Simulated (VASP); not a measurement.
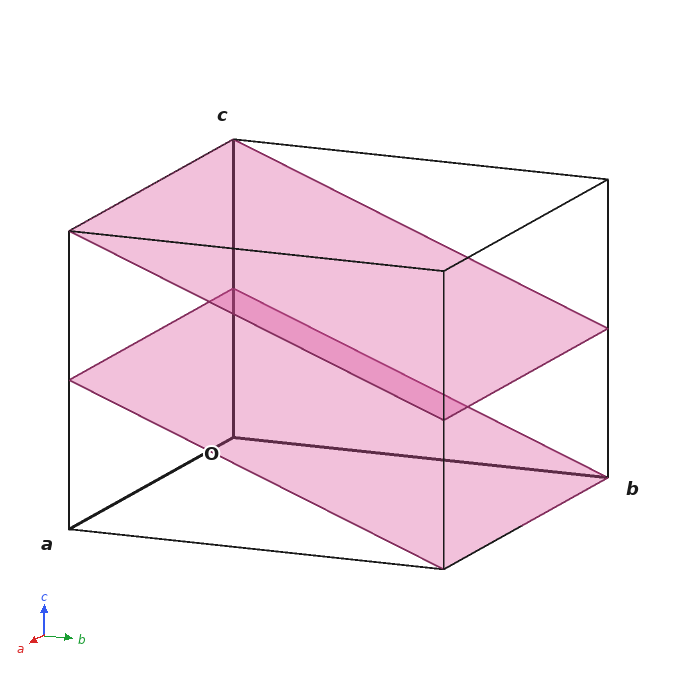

Crystal: WO3, the end point of a relaxation with VASP Kohn-Sham DFT of a periodic cell, revPBE with D3, VASP PAW PBE potentials, recommended in VASP. Every member of one family of equally spaced planes, hx + ky + lz = a whole number, that cuts the unit cell is shaded (one member passes through the origin O, touching the cell only at an edge or corner). The drawing is computed from the coordinates (standard cell, symmetry found to 0.002 Å).

a = 5.343 Å, b = 5.343 Å, c = 4.018 Å, α = 90.00°, β = 90.00°, γ = 90.00°.

**What are the Miller indices?**

(0 1 2); the opposite sign names the same planes. The member next to the origin meets the axes a never, b at 1, c at 1/2.

**What is the spacing?**

d = 1.880 Å.

**The space group is P4/nmm, No. 129, origin choice 1. How many reflections hkl are equivalent to this one (itself included), and does it occur?**

8 reflections are equivalent in the Laue class 4/mmm. The space group allows the reflection.

Time and hardware: the revPBE+D3 cell relaxation behind this (8 atoms in its input) needed 14 min of wall time on one MPI rank of Intel Xeon 6975P-C (Granite Rapids). The command was `mpirun -np 1 vasp_std > vasp.out`. The host was shared, so the time is rough.
